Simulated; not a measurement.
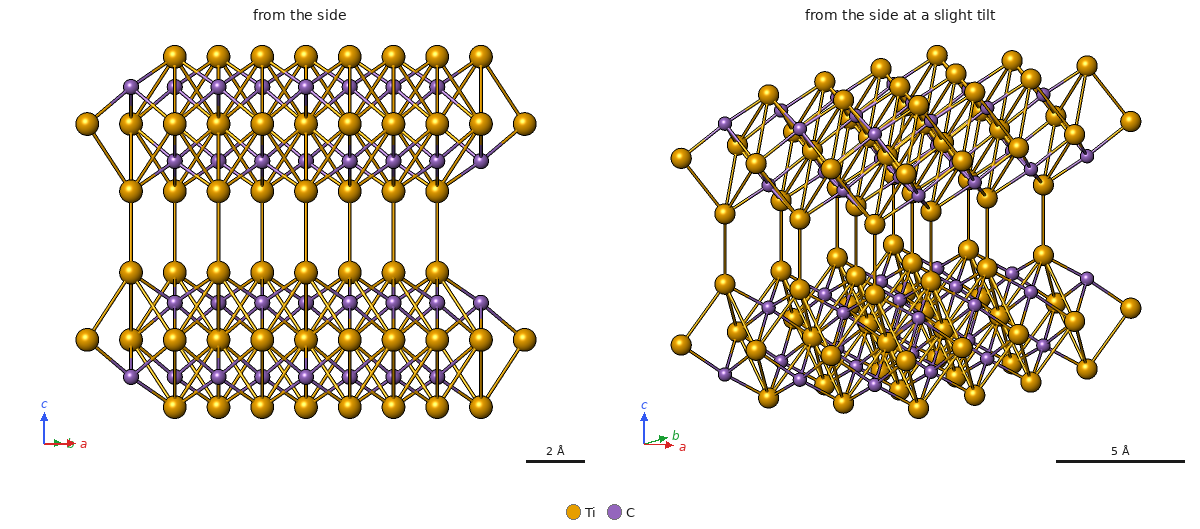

A ball-and-stick picture of a periodic slab, seen from the side and from the side at a slight tilt. The surface normal points up in side views; the vacuum is left out. 3×4 cells are drawn in the plane, with atoms at the edges repeated.

The cell holds 6 Ti, 4 C.

Give the termination of both faces.

The top face ends in Ti, the bottom face in Ti. The two faces are alike.

How far does the slab extend along the normal?

About 12 Å from the lowest to the highest atom.

State the number of planes and their content from above.

Ten planes: Ti / C / Ti / C / Ti / Ti / C / Ti / C / Ti.

The model was built from a structure listed in the Materials Project. The cell was then strained or its atoms displaced on purpose. A calculation with the program used it as input.

The r2SCAN single point behind this (10 atoms in its input) needed 69 s of wall time on 2 threads of Intel Xeon at 2.5 GHz (Skylake/Cascade Lake), with a peak memory of 0.87 GiB. The host was shared, so the time is rough. The program was a development build.
